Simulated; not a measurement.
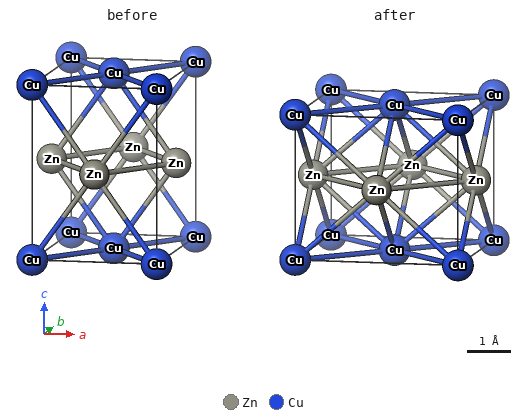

The structure of a crystal of ZnCu (set up in Cmmm) before (left) and after (right) a relaxation, at one scale.

A ball-and-stick model of the conventional cell (2 times the calculation's cell), seen slightly off an axis. Lengths and directions refer to the drawn axes.

Theory: DFT PBE, scalar-relativistic, plane waves, PAW. Settings: plane-wave cutoff 420 eV; k-point mesh 18 × 18 × 10; occupations gaussian; smearing width 0.1 eV; no spin polarisation; cell and atoms relaxed; force threshold 0.005 eV/Å; at most 80 steps.

> What changed between the two?

The energy falls by 41.4 meV per atom in 19 accepted moves (24 points after the start). All forces vanish by symmetry, so only the cell relaxes. Pressure: 0.14 GPa at the start and 0.01 GPa at the end. The line search rejected the trial steps at points 5, 8 of the run, counted from 0. The SCF was repeated 3 times at an unchanged geometry on a basis and grid sized afresh for the cell, which shifted the energy by 5.2 meV per atom at most. No atom moves by more than 0.005 Å relative to the cell. The drawn cell changes as follows: a 2.976 → 3.895 Å (+30.9 %), b 4.243 → 3.894 Å (−8.2 %), c 4.141 → 3.434 Å (−17.1 %); the volume changes by −0.4 %. Some distances before and after: Cu–Zn 2.964 → 2.596 Å, Zn–Zn 2.591 → 2.754 Å, Cu–Cu 2.591 → 2.754 Å, Cu–Zn 2.550 → 2.596 Å. The space group (tolerance 0.01 Å) goes from Cmmm (No. 65) to P4/mmm (No. 123). The run took roughly 6 core-minutes on a shared host.
